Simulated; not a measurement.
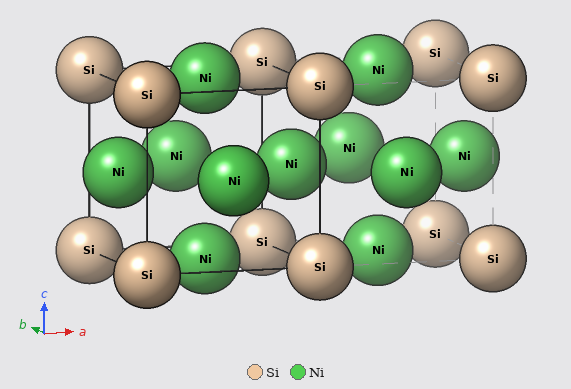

A spheres-only rendering, viewed slightly off an axis. The solid box is one conventional unit cell, and 2×1×1 cells are shown. Cell: a = 3.664 Å, b = 3.664 Å, c = 3.664 Å, α = 90.00°, β = 90.00°, γ = 90.00°.

Caption:

Its composition is SiNi3. The lattice is primitive cubic and the space group Pm-3m (No. 221). The prototype is Cu₃Au (L1₂) type. Content of the cell: 1 Si, 3 Ni (Z = 1). Si is linked to twelve Ni in a cuboctahedral arrangement at about 2.6 Å. Around each Ni lie eight Ni and four Si in a cuboctahedral arrangement (about 2.6 Å to Ni, 2.6 Å to Si).

Origin of the cell: a structure as deposited in the Crystallography Open Database. Later steps of the study changed the cell or its atoms. An electronic-structure calculation with the program was run on it.

At this level of theory the run's own cell isn't at rest (stretched, at -21 GPa), so its distances can differ from those at equilibrium, the more so the softer the solid.

Time and hardware: the PBE single point behind this (4 atoms in its input) took 12 s of wall time on one thread of Arm Neoverse V2, with a peak memory of 0.41 GiB. The host was shared with other jobs. The program was a development build.
